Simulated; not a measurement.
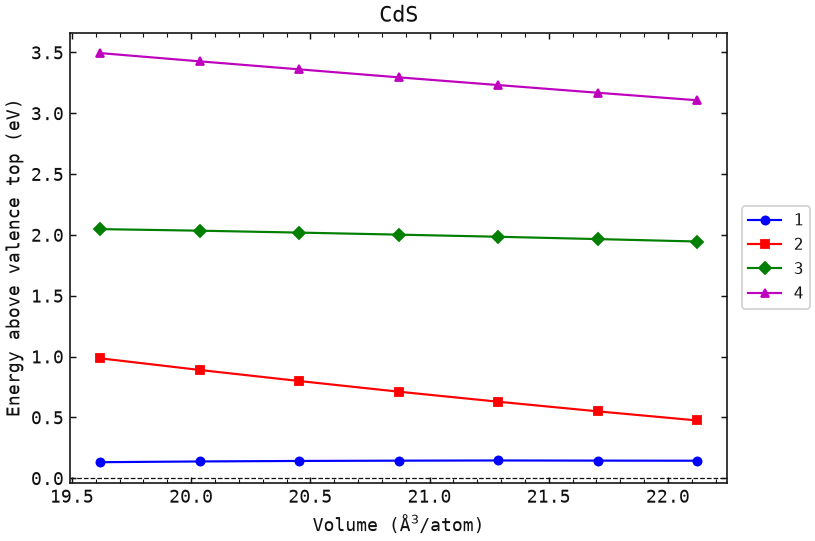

Lowest conduction level at each named k point, counted from the valence-band top at L. The curves are numbered.

System: rocksalt CdS, space group Fm-3m, 2 atoms in the primitive cell. The cell is scaled uniformly. Computed with an electronic-structure code: PBEsol, all-electron LAPW, no spin polarisation, no spin-orbit coupling, 8×8×8 k mesh, Fermi-Dirac smearing of 0.05 eV.

> Which curve belongs to which k point: K, W, X and Γ?

1 is X; 2 is Γ; 3 is K; 4 is W. X stays within 0.01 eV, Γ falls by 0.52 eV, K falls by 0.10 eV and W falls by 0.38 eV.

> Which of these conduction levels is lowest, and does that change?

The lowest is the one at X, over the whole range, so among these points the gap stays indirect.

LDA, GGA and most meta-GGA functionals understate gaps. The usual form of CdS is wurtzite or zincblende.

Wall time of the runs with 2 atoms in the input: PBEsol single point (6 runs), 3 to 3.2 s each; PBEsol band structure, 5 s. They ran on one thread of Intel Xeon 6975P-C (Granite Rapids). Each time covers all that its run computed. The hosts were shared, and the program was a development build.
